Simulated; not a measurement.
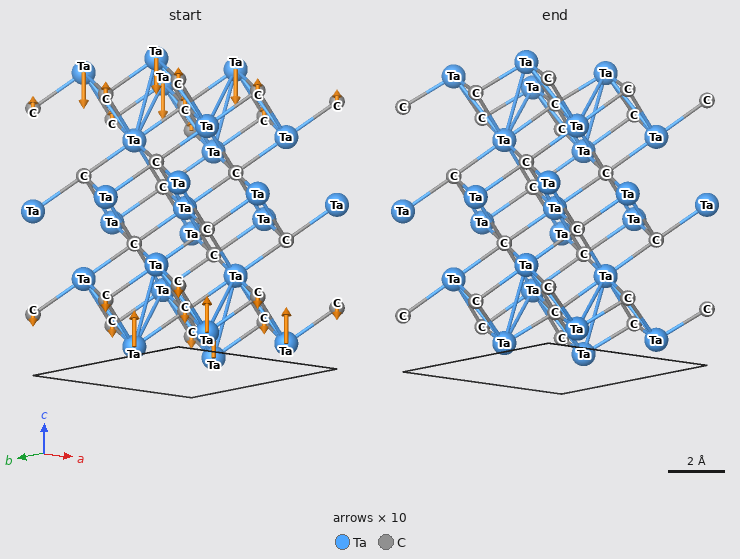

The structure of a slab of composition Ta5C4 (cut from the Fm-3m phase) before (left) and after (right) a relaxation, at one scale. The orange arrows give the displacements, magnified 10 times.

A ball-and-stick model of the 2 × 2 repeat of the cell, outlined in the plane, without the vacuum, seen from a free direction.

Case: (1 1 1) slab, atoms relaxed. The slab is the (1 1 1) face of TaC.

Method: DFT r2SCAN, scalar-relativistic, plane waves, PAW.

Input
```yaml
crystal:
  lattice:
    - [3.1550454391, 0.0, 0.0]
    - [-1.5775227195, 2.7323495003, 0.0]
    - [0.0, 0.0, 25.3043352547]
  atoms:
    - { symbol: Ta, position: [0.6666666667, 0.3333333333, 0.2963918998] }
    - { symbol: C, position: [0.0, 0.0, 0.3472939249] }
    - { symbol: Ta, position: [0.3333333333, 0.6666666667, 0.3981959499] }
    - { symbol: C, position: [0.6666666667, 0.3333333333, 0.449097975] }
    - { symbol: Ta, position: [0.0, 0.0, 0.5] }
    - { symbol: C, position: [0.3333333333, 0.6666666667, 0.550902025] }
    - { symbol: Ta, position: [0.6666666667, 0.3333333333, 0.6018040501] }
    - { symbol: C, position: [0.0, 0.0, 0.6527060751] }
    - { symbol: Ta, position: [0.3333333333, 0.6666666667, 0.7036081002] }
basis:
  ecutwfc: 500
kpoints:
  mp_grid: { grid: [12, 12, 1] }
hamiltonian:
  xc: r2scan
scf:
  occupations: { method: gaussian, width: 0.1 }
output:
  forces: true
  eigenvalues: true
relax:
  adjacent_minimum: "off"
  f_tol: 0.02
  max_steps: 60
efield:
  axis: 3
  dipole_correction: true
```

### Describe what moved and what it gained.

Over 5 accepted moves (6 points after the start) the energy falls by 0.370 eV per cell of the calculation. Largest force component: 1.9 eV/Å at the start, 0.0011 eV/Å at the end. 1 step only repeated the SCF at the same geometry. The largest moves relative to the structure's centre, 0.14 Å, are those of Ta1 and Ta9. Ta9 goes along the normal (−c). By element the largest moves are Ta 0.14 Å, C 0.05 Å. The lattice vectors keep their values. Among the contacts that change: Ta1–Ta3 3.155 → 3.035 Å, C8–Ta9 2.231 → 2.131 Å, C2–Ta3 2.231 → 2.251 Å, Ta3–Ta5 3.155 → 3.165 Å. Among the angles between lasting bonds that change: Ta7–Ta9–C8 90.0° → 95.6°, Ta9–C8–Ta9 90.0° → 95.5°, C8–Ta9–C8 90.0° → 95.5°. The run took about 5 core-minutes on a shared host.
